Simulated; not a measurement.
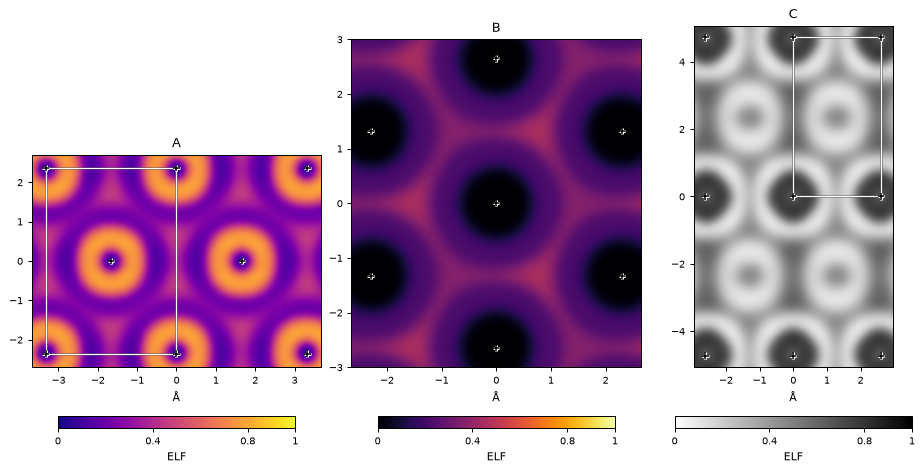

The electron localisation function of 3 systems, each on a plane through atoms (crosses mark nuclei in the plane).

All numbers below come from Kohn-Sham DFT of a periodic cell, PBEsol, built-in PAW.

System 1: Nb, the (11̄0) plane of the conventional cell. Space group Im-3m; computed pressure about −8 GPa in this cell.

```
CELL_PARAMETERS angstrom
3.32790 0.00000 0.00000
0.00000 3.32790 0.00000
0.00000 0.00000 3.32790
ATOMIC_POSITIONS crystal
Nb 0.00000 0.00000 0.00000
Nb 0.50000 0.50000 0.50000
```

System 2: Zn, the (001) plane of the conventional cell. Space group C2/m; a cell that goes back to a database of computed crystals (as listed there, or changed since), not necessarily the ambient phase; computed pressure about −4 GPa in this cell.

```
Zn
1.0
     4.59604    0.00000    0.00000
     0.00000    2.65141    0.00000
    -1.61266    0.00000    7.39648
Zn
6
Cartesian
  0.7384 1.3257 2.4741
  3.0364 0.0000 2.4741
  -0.0530 0.0000 4.9224
  2.2450 1.3257 4.9224
  0.0000 0.0000 0.0000
  2.2980 1.3257 0.0000
```

System 3: V, the (100) plane of the conventional cell. Space group P6₃/mmc; a cell that goes back to a database of computed crystals (as listed there, or changed since), not necessarily the ambient phase; computed pressure about −7 GPa in this cell; the program warned that a starting moment wasn't kept; spin-polarised, but the moments vanished.

> Match each panel to its system.

Panel A is system 1, Nb: the plane holds Nb. Nb–Nb (2.88 Å): the ELF is about 0.25 at the midpoint (no localised pair shows between them). Panel B is system 2, Zn: the plane holds Zn. Zn–Zn (2.65 Å): the ELF is about 0.35 at the midpoint. Panel C is system 3, V: the plane holds V. V–V (2.60 Å): the ELF is about 0.25 at the midpoint; no shared electron pair shows on this line.

Wall time of the runs: PBEsol band structure, 1.6 s on 2 threads; PBEsol single point (2 runs, 2 to 3 atoms), 7 to 28 s each on 1 to 2 threads. They ran on Arm Neoverse N1 or Intel Xeon at 2.3 GHz. Launch command of the longest: `dft run input.yaml --threads 2 --pin off --max-ram 5632MiB --backend cpu --events-out ev --progress --plain --runs-dir out`. The times give a sense of scale, and aren't a controlled comparison. The hosts were shared, so the times are rough. The program was a development build.
